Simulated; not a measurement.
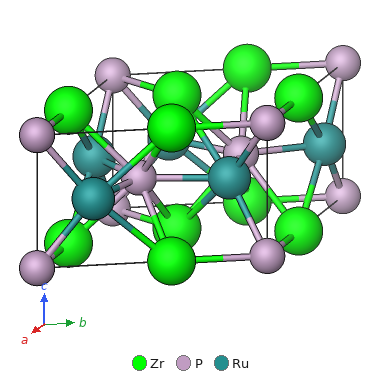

The system is ZrPRu (P-62m, No. 189; 9 atoms in the cell); the picture shows the reference structure. The energy is mapped over the lattice constants a and c of the conventional cell. The first coordinate is: lattice constant a (and b); the second: lattice constant c. Nothing is relaxed (fractional coordinates fixed). The scan uses a 7 × 7 grid. Points are written as (first, second). Energies are in meV/atom, from the lowest grid point. The calculation used an electronic-structure code, DFT PBE, scalar-relativistic, plane waves, PAW. Settings: cutoff 420 eV, k-mesh 9×9×10 in the order of the run's cell vectors, gaussian smearing 0.15 eV, no spin polarisation.

Its coordinates:

```
CELL_PARAMETERS angstrom
6.47356 0.00000 0.00000
-3.23678 5.60626 0.00000
0.00000 0.00000 3.81027
ATOMIC_POSITIONS crystal
Zr 0.41561 0.41561 0.00000
Zr 0.58439 0.00000 0.00000
Zr 0.00000 0.58439 0.00000
P 0.66667 0.33333 0.50000
P 0.33333 0.66667 0.50000
P 0.00000 0.00000 0.00000
Ru 0.75556 0.75556 0.50000
Ru 0.24444 0.00000 0.50000
Ru 0.00000 0.24444 0.50000
```

The input of one point:

```yaml
crystal:
  lattice:
    - [6.4735566025, 0.0, 0.0]
    - [-3.2367783012, 5.6062644706, 0.0]
    - [0.0, 0.0, 3.8102741833]
  atoms:
    - { symbol: Zr, position: [0.4156112565, 0.4156112565, 0.0] }
    - { symbol: Zr, position: [0.5843887435, 0.0, 0.0] }
    - { symbol: Zr, position: [0.0, 0.5843887435, 0.0] }
    - { symbol: P, position: [0.6666666667, 0.3333333333, 0.5] }
    - { symbol: P, position: [0.3333333333, 0.6666666667, 0.5] }
    - { symbol: P, position: [0.0, 0.0, 0.0] }
    - { symbol: Ru, position: [0.7555550948, 0.7555550948, 0.5] }
    - { symbol: Ru, position: [0.2444449052, 0.0, 0.5] }
    - { symbol: Ru, position: [0.0, 0.2444449052, 0.5] }
basis:
  ecutwfc: 420
kpoints:
  mp_grid: { grid: [9, 9, 10] }
hamiltonian:
  xc: pbe
scf:
  occupations: { method: gaussian, width: 0.15 }
output:
  forces: true
  stress: true
  eigenvalues: true
  write_density: true
  write_potential: true
  elf: true
  volumetric_format: npy
```

Range: lattice constant a (and b) from 6.020 to 6.927 Å; lattice constant c from 3.506 to 4.115 Å.

Question: Predict the map.

Answer: The lowest grid point is at (6.474 Å, 3.810 Å). It is the only kind of minimum in the scanned range. The highest grid point, (6.020 Å, 3.506 Å), lies 638 meV/atom above the lowest. Round the minimum the valley is somewhat tilted: raising lattice constant a (and b) shifts the best value of lattice constant c downwards (coupling k₁₂/√(k₁₁k₂₂) about 0.5).

| lattice constant c ↓, lattice constant a (and b) → | 6.020 | 6.171 | 6.322 | 6.474 | 6.625 | 6.776 | 6.927 |
| --- | --- | --- | --- | --- | --- | --- | --- |
| 4.115 | 199 | 97 | 63 | 84 | 149 | 251 | 380 |
| 4.013 | 204 | 83 | 32 | 39 | 93 | 183 | 303 |
| 3.912 | 231 | 88 | 19 | 10 | 50 | 129 | 238 |
| 3.810 | 284 | 117 | 27 | 0 | 24 | 89 | 185 |
| 3.709 | 366 | 173 | 59 | 11 | 17 | 65 | 146 |
| 3.607 | 483 | 259 | 119 | 48 | 32 | 60 | 123 |
| 3.506 | 638 | 380 | 211 | 113 | 71 | 75 | 117 |

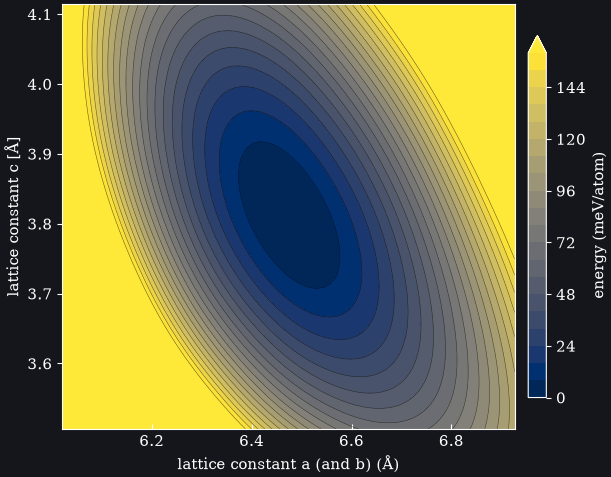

In the figure: filled contours, one colour for all values above the top of the scale. Between grid points the surface is interpolated.

Time for the 49 points that were run: 12 min on 4 threads of Arm Neoverse V2, with other jobs on the host.
